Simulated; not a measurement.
**Geometry relaxation of GeSe$_{2}$ (part 1 of 2)**

System: GeSe$_{2}$ (I-42d, 6 atoms in the cell).
Method: DFT r2SCAN, scalar-relativistic, plane waves, PAW, no spin polarisation.

The structure was made by swapping elements on the sites of another compound; it need not be a known phase. It belongs to a series of runs on one base structure; here: S -> Se, Si -> Ge on all its sites, cell and atoms relaxed. Figures and captions count atoms from 1; the log counts them from 0 in places.

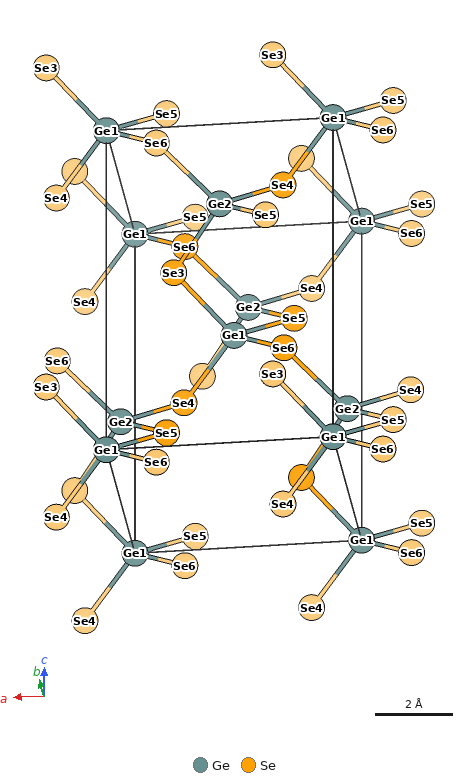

*The structure as given in the input (ball-and-stick view of the cell 2 times as large as that of the calculation, set on its symmetry axes, seen at an oblique angle; neighbours outside the cell are drawn fainter; atoms are numbered from 1 in the order of the input). An atom can appear more than once, as a periodic image.*

Near neighbours in the periodic cell (some may lie outside the picture): Ge has 4 Se at 2.37 Å; Se has 2 Ge at 2.37 Å.

**Input file**
```yaml
crystal:
  lattice:
    - [-3.0038130659, 3.0038130659, 4.7159423597]
    - [3.0038130659, -3.0038130659, 4.7159423597]
    - [3.0038130659, 3.0038130659, -4.7159423597]
  atoms:
    - { symbol: Ge, position: [0.0, 0.0, 0.0] }
    - { symbol: Ge, position: [0.75, 0.25, 0.5] }
    - { symbol: Se, position: [0.375, 0.3589572142, 0.4839572142] }
    - { symbol: Se, position: [0.6410427858, 0.125, 0.0160427858] }
    - { symbol: Se, position: [0.875, 0.8910427858, 0.5160427858] }
    - { symbol: Se, position: [0.1089572142, 0.625, 0.9839572142] }
basis:
  ecutwfc: 500
kpoints:
  mp_grid: { grid: [6, 6, 6] }
hamiltonian:
  xc: r2scan
scf:
  occupations: { method: gaussian, width: 0.02 }
output:
  forces: true
  stress: true
  eigenvalues: true
relax:
  adjacent_minimum: "off"
  f_tol: 0.01
  max_steps: 60
  cell: { stress_tol: 0.1 }
```

Run on 1 thread of Arm Neoverse V1, 24 GiB of memory available, shared host.

Command:
```bash
dft run input.yaml --threads 1 --pin off --max-ram 2560MiB --backend cpu --events-out ev --progress --plain --runs-dir out
```

**Output**
```
Engine: dft, aarch64-unknown-linux-gnu
Pseudopotentials: kind: paw
Pseudopotential: Ge, paw, valence charge 14, recommended cutoff 500 eV (meta_gga), Ge.paw
Pseudopotential: Se, paw, valence charge 16, recommended cutoff 500 eV (meta_gga), Se.paw
Functional definition: r2SCAN
  parameter k0 = 0.174
  parameter k1 = 0.065
  parameter a1 = 4.9479
  exchange = r2scan_x(k0 = k0, k1 = k1, a1 = a1)
  correlation = r2scan_c
Crystal: 6 atoms, lattice volume = 170.206 Å³
Basis set: ecut = 500 eV, 4313 PW (Γ), exchange–correlation on 192×192×192 points (64 copies of the dense FFT grid, shifted against one another)
Bands: 56, of which v1, the nominal top of the filled ones, is band 46 counted from 1 (45 counted from 0)
Symmetry: 8 space group operations
Space group: I-42d (ITA 122), of the structure as read, at distance tolerance 5.5e-5 Å
k-points: 30 of 216 (time reversal used)
Non-local potential: Ge, projectors of the file, l = 0: 2, l = 1: 2, l = 2: 3, l = 3: 1
Non-local potential: Se, projectors of the file, l = 0: 2, l = 1: 2, l = 2: 3, l = 3: 1
PAW form: soft (Blöchl's): semilocal exchange-correlation on the pseudo side does not see the compensation charge
PAW frozen core: Ge, regenerated for the run's functional (the file was generated under x = pbe(κ = 0.804, μ = 0.2195149727645171), c = pbe(β = 0.06672455060314922))
PAW frozen core: Se, regenerated for the run's functional (the file was generated under x = pbe(κ = 0.804, μ = 0.2195149727645171), c = pbe(β = 0.06672455060314922))
PAW one-centre angular grid: Ge, 590 points (default); XC on 160 Gauss nodes
PAW one-centre angular grid: Se, 590 points (default); XC on 160 Gauss nodes
Initial density: superposition of atomic densities (neutral atoms: chi_scale 0, normalization atom), corrected by the library's trained network
Initial wavefunctions: pseudopotential atomic-orbital guess
Functional: x = r2scan, c = r2scan; τ floored in thin density (d = 2e-4 eV/Å³)
SCF iter   1: F=—  HF=-30520.173943 eV  |F-HF|=—  |Δ(HF+E_count)|=         —  Δρ=4.28e-3  dr2=2.40e-2  dr2_τ=1.69e-2  ethr=1.77e-3  ⟨swp⟩=6.1  Hψ=6250  notcnv=0
preconditioner: auto → Resta (q_TF=auto, 2.462 Å⁻¹)  ε∞=3.2  [insulator: Δε(μ)=2.052 eV  Ē_g=10.895 eV  σ=0.020 eV  W_gap=1.00  n_scr=50 (ndim 8)  ℏωp=16.1 eV  f_vac=0.156  D(μ)=0.00/eV (n_scr^D=0)  ε∞_Penn≈3.2]
SCF iter   2: F=—  HF=-30520.189209 eV  |F-HF|=—  |Δ(HF+E_count)|=   1.53e-2  Δρ=1.87e-3  dr2=6.14e-3  dr2_τ=1.05e-4  ethr=2.61e-5  ⟨swp⟩=2.5  Hψ=3562  notcnv=0  defer=93
SCF iter   3: F=—  HF=-30520.189140 eV  |F-HF|=—  |Δ(HF+E_count)|=   6.87e-5  Δρ=8.02e-4  dr2=7.96e-4  dr2_τ=1.03e-5  ethr=6.68e-6  ⟨swp⟩=2.0  Hψ=2102  notcnv=0  defer=93
SCF iter   4: F=—  HF=-30520.189259 eV  |F-HF|=—  |Δ(HF+E_count)|=   1.19e-4  Δρ=1.63e-4  dr2=3.92e-5  dr2_τ=7.85e-7  ethr=8.66e-7  ⟨swp⟩=2.0  Hψ=2367  notcnv=0  defer=93
SCF iter   5: F=—  HF=-30520.189264 eV  |F-HF|=—  |Δ(HF+E_count)|=   5.34e-6  Δρ=4.89e-5  dr2=4.67e-6  dr2_τ=1.45e-7  ethr=4.27e-8  ⟨swp⟩=2.0  Hψ=2967  notcnv=0  defer=93
SCF iter   6: F=—  HF=-30520.189262 eV  |F-HF|=—  |Δ(HF+E_count)|=   1.97e-6  Δρ=1.97e-5  dr2=8.02e-7  dr2_τ=9.75e-9  ethr=5.08e-9  ⟨swp⟩=2.0  Hψ=2967  notcnv=0  defer=93
SCF iter   7: F=-30520.189263 eV  HF=-30520.189263 eV  |F-HF|=1.29e-8  |Δ(HF+E_count)|=   6.70e-7  Δρ=5.02e-6  dr2=3.92e-8  dr2_τ=7.19e-10  ethr=1.09e-10  ⟨swp⟩=8.2  Hψ=7547  notcnv=0
SCF 1 converged in 7 iterations: F = -30520.189263 eV  dr2 = 3.92e-8
  greatest PAW one-centre occupation: 1.000 electrons in one spin orbital (limit 2), on the Se atom at site 3 (counted from 0), in its partial waves of l = 2
relax step   1: F+E_penalty+E_count = -30520.18926273 eV  Δ(F+E_penalty+E_count) = +0.000e0 eV  max|allowed force component| = 1.026e-2 eV/Å  Δτ_max = 0.0000 Å  P = -0.008 GPa  Ω = 170.206 Å³  (7 SCF iters, dr2 threshold 1.00e-7 eV, accepted)
Crystal: 6 atoms, lattice volume = 169.662 Å³
Initial density: handed on by an earlier stage of this run
Initial wavefunctions: those handed on with the density
iter 1 solved again at ethr=1.65e-7 eV; its pass at ethr=3.10e-3 eV (dr2=1.51e-4 eV) is discarded
SCF iter   1: F=—  HF=-30520.189273 eV  |F-HF|=—  |Δ(HF+E_count)|=         —  Δρ=3.50e-4  dr2=1.51e-4  dr2_τ=3.85e-4  ethr=1.65e-7  ⟨swp⟩=2.9  Hψ=7132  notcnv=0
preconditioner: auto → Resta (q_TF=auto, 2.464 Å⁻¹)  ε∞=3.2  [insulator: Δε(μ)=2.014 eV  Ē_g=10.875 eV  σ=0.020 eV  W_gap=1.00  n_scr=50 (ndim 8)  ℏωp=16.1 eV  f_vac=0.155  D(μ)=0.00/eV (n_scr^D=0)  ε∞_Penn≈3.2]
SCF iter   2: F=—  HF=-30520.189777 eV  |F-HF|=—  |Δ(HF+E_count)|=   5.03e-4  Δρ=2.08e-4  dr2=4.30e-5  dr2_τ=7.19e-7  ethr=1.64e-7  ⟨swp⟩=2.0  Hψ=2460  notcnv=0
SCF iter   3: F=—  HF=-30520.189794 eV  |F-HF|=—  |Δ(HF+E_count)|=   1.68e-5  Δρ=5.40e-5  dr2=5.62e-6  dr2_τ=2.05e-7  ethr=4.67e-8  ⟨swp⟩=2.0  Hψ=2318  notcnv=0
SCF iter   4: F=—  HF=-30520.189779 eV  |F-HF|=—  |Δ(HF+E_count)|=   1.49e-5  Δρ=1.68e-5  dr2=4.17e-7  dr2_τ=9.82e-9  ethr=6.10e-9  ⟨swp⟩=2.0  Hψ=2460  notcnv=0
SCF iter   5: F=—  HF=-30520.189779 eV  |F-HF|=—  |Δ(HF+E_count)|=   3.09e-7  Δρ=7.82e-6  dr2=1.07e-7  dr2_τ=1.75e-9  ethr=4.53e-10  ⟨swp⟩=3.0  Hψ=3060  notcnv=0
SCF iter   6: F=—  HF=-30520.189779 eV  |F-HF|=—  |Δ(HF+E_count)|=   8.98e-8  Δρ=1.93e-6  dr2=7.81e-9  dr2_τ=1.31e-10  ethr=1.16e-10  ⟨swp⟩=2.0  Hψ=2160  notcnv=0
SCF iter   7: F=-30520.189779 eV  HF=-30520.189779 eV  |F-HF|=1.09e-10  |Δ(HF+E_count)|=   9.37e-9  Δρ=3.71e-7  dr2=3.18e-10  dr2_τ=5.44e-12  ethr=7.16e-12  ⟨swp⟩=4.1  Hψ=5074  notcnv=0
SCF 2 converged in 7 iterations: F = -30520.189779 eV  dr2 = 3.18e-10
  greatest PAW one-centre occupation: 1.000 electrons in one spin orbital (limit 2), on the Se atom at site 2 (counted from 0), in its partial waves of l = 2
relax step   2: F+E_penalty+E_count = -30520.18977926 eV  Δ(F+E_penalty+E_count) = -5.165e-4 eV  max|allowed force component| = 1.035e-3 eV/Å  Δτ_max = 0.0062 Å  P = +0.001 GPa  Ω = 169.662 Å³  energy of the carried Pulay correction = +5.997e-5 eV  (7 SCF iters, dr2 threshold 6.59e-9 eV, accepted)
Crystal: 6 atoms, lattice volume = 169.206 Å³
iter 1 solved again at ethr=5.64e-7 eV; its pass at ethr=3.10e-3 eV (dr2=5.19e-4 eV) is discarded
SCF iter   1: F=—  HF=-30520.188732 eV  |F-HF|=—  |Δ(HF+E_count)|=         —  Δρ=6.83e-4  dr2=5.17e-4  dr2_τ=1.06e-3  ethr=5.64e-7  ⟨swp⟩=3.0  Hψ=8244  notcnv=0
preconditioner: auto → Resta (q_TF=auto, 2.465 Å⁻¹)  ε∞=3.2  [insulator: Δε(μ)=2.002 eV  Ē_g=10.875 eV  σ=0.020 eV  W_gap=1.00  n_scr=50 (ndim 8)  ℏωp=16.1 eV  f_vac=0.152  D(μ)=0.00/eV (n_scr^D=0)  ε∞_Penn≈3.2]
SCF iter   2: F=—  HF=-30520.190433 eV  |F-HF|=—  |Δ(HF+E_count)|=   1.70e-3  Δρ=4.17e-4  dr2=2.05e-4  dr2_τ=2.42e-6  ethr=5.62e-7  ⟨swp⟩=2.0  Hψ=2460  notcnv=0
SCF iter   3: F=—  HF=-30520.190488 eV  |F-HF|=—  |Δ(HF+E_count)|=   5.53e-5  Δρ=5.86e-5  dr2=7.67e-6  dr2_τ=2.55e-7  ethr=2.23e-7  ⟨swp⟩=2.0  Hψ=2167  notcnv=0
SCF iter   4: F=—  HF=-30520.190488 eV  |F-HF|=—  |Δ(HF+E_count)|=   1.73e-7  Δρ=3.20e-5  dr2=1.37e-6  dr2_τ=3.18e-8  ethr=8.34e-9  ⟨swp⟩=3.0  Hψ=3060  notcnv=0
SCF iter   5: F=—  HF=-30520.190490 eV  |F-HF|=—  |Δ(HF+E_count)|=   2.28e-6  Δρ=1.10e-5  dr2=1.95e-7  dr2_τ=3.39e-9  ethr=1.49e-9  ⟨swp⟩=2.0  Hψ=2460  notcnv=0
SCF iter   6: F=—  HF=-30520.190491 eV  |F-HF|=—  |Δ(HF+E_count)|=   9.55e-8  Δρ=2.99e-6  dr2=1.39e-8  dr2_τ=4.94e-10  ethr=2.12e-10  ⟨swp⟩=2.9  Hψ=3040  notcnv=0
SCF iter   7: F=—  HF=-30520.190491 eV  |F-HF|=—  |Δ(HF+E_count)|=   8.32e-9  Δρ=1.06e-6  dr2=1.89e-9  dr2_τ=4.21e-11  ethr=1.51e-11  ⟨swp⟩=2.0  Hψ=2460  notcnv=0
SCF iter   8: F=—  HF=-30520.190491 eV  |F-HF|=—  |Δ(HF+E_count)|=   1.57e-9  Δρ=3.81e-7  dr2=3.29e-10  dr2_τ=1.68e-11  ethr=2.05e-12  ⟨swp⟩=2.0  Hψ=3060  notcnv=0
SCF iter   9: F=-30520.190491 eV  HF=-30520.190491 eV  |F-HF|=2.55e-11  |Δ(HF+E_count)|=  1.46e-10  Δρ=8.35e-8  dr2=1.24e-11  dr2_τ=3.22e-13  ethr=1.00e-12  ⟨swp⟩=4.1  Hψ=5071  notcnv=0
SCF 3 converged in 9 iterations: F = -30520.190491 eV  dr2 = 1.24e-11
  greatest PAW one-centre occupation: 1.000 electrons in one spin orbital (limit 2), on the Se atom at site 5 (counted from 0), in its partial waves of l = 2
relax step   3: F+E_penalty+E_count = -30520.19049053 eV  Δ(F+E_penalty+E_count) = -7.113e-4 eV  max|allowed force component| = 1.058e-3 eV/Å  Δτ_max = 0.0087 Å  P = +0.001 GPa  Ω = 169.206 Å³  energy of the carried Pulay correction = +1.104e-4 eV  (9 SCF iters, accepted)
Initial wavefunctions: pseudopotential atomic-orbital guess (no wavefunctions were taken with the density)
iter 1 solved again at ethr=3.64e-8 eV; its pass at ethr=3.10e-3 eV (dr2=3.35e-5 eV) is discarded
SCF iter   1: F=—  HF=-30520.190363 eV  |F-HF|=—  |Δ(HF+E_count)|=         —  Δρ=4.24e-5  dr2=6.79e-8  dr2_τ=8.33e-8  ethr=3.64e-8  ⟨swp⟩=3.2  Hψ=10606  notcnv=0
preconditioner: auto → Resta (q_TF=auto, 2.465 Å⁻¹)  ε∞=3.2  [insulator: Δε(μ)=2.005 eV  Ē_g=10.872 eV  σ=0.020 eV  W_gap=1.00  n_scr=50 (ndim 8)  ℏωp=16.1 eV  f_vac=0.153  D(μ)=0.00/eV (n_scr^D=0)  ε∞_Penn≈3.2]
SCF iter   2: F=—  HF=-30520.190387 eV  |F-HF|=—  |Δ(HF+E_count)|=   2.43e-5  Δρ=2.15e-5  dr2=1.94e-8  dr2_τ=2.43e-7  ethr=7.38e-11  ⟨swp⟩=2.0  Hψ=2958  notcnv=0
SCF iter   3: F=—  HF=-30520.190391 eV  |F-HF|=—  |Δ(HF+E_count)|=   3.64e-6  Δρ=2.76e-6  dr2=5.46e-10  dr2_τ=3.89e-9  ethr=2.11e-11  ⟨swp⟩=2.0  Hψ=2460  notcnv=0
SCF iter   4: F=-30520.190391 eV  HF=-30520.190391 eV  |F-HF|=2.55e-11  |Δ(HF+E_count)|=   6.28e-8  Δρ=2.45e-7  dr2=5.70e-11  dr2_τ=1.08e-11  ethr=1.00e-12  ⟨swp⟩=4.6  Hψ=5600  notcnv=0
SCF 4 converged in 4 iterations: F = -30520.190391 eV  dr2 = 5.70e-11
  greatest PAW one-centre occupation: 1.000 electrons in one spin orbital (limit 2), on the Se atom at site 4 (counted from 0), in its partial waves of l = 2
relax step   4: F+E_penalty+E_count = -30520.19039116 eV  Δ(F+E_penalty+E_count) = +9.938e-5 eV  max|allowed force component| = 1.057e-3 eV/Å  Δτ_max = 0.0000 Å  P = +0.000 GPa  Ω = 169.206 Å³  stress off target by 1.16e-2 GPa  SCF on the basis re-selected at this cell (its energy is not comparable with the rows above)  (4 SCF iters)
```

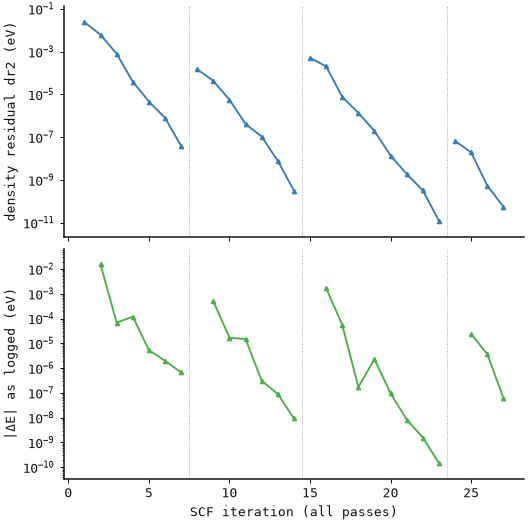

*Convergence of the self-consistent field: density residual dr2 and size of the energy change against the SCF iteration. The dotted lines part the SCF passes of the relaxation: geometry steps, rejected trials and re-solves on a re-selected basis.*

The passes take 7, 7, 9 and 4 iterations.

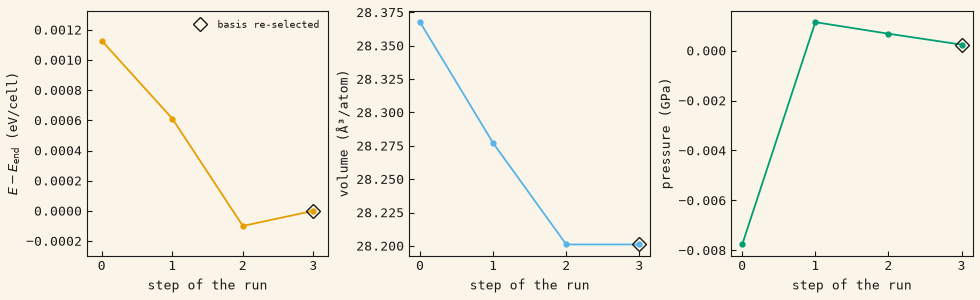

*Progress of the relaxation, step by step (the first geometry is step 0 here and step 1 in the log).*

Run time: the r2SCAN cell relaxation behind this (6 atoms in its input) took 3.8 min (wall time) on one thread of Arm Neoverse V1. The machine was shared, and the program was a development build.
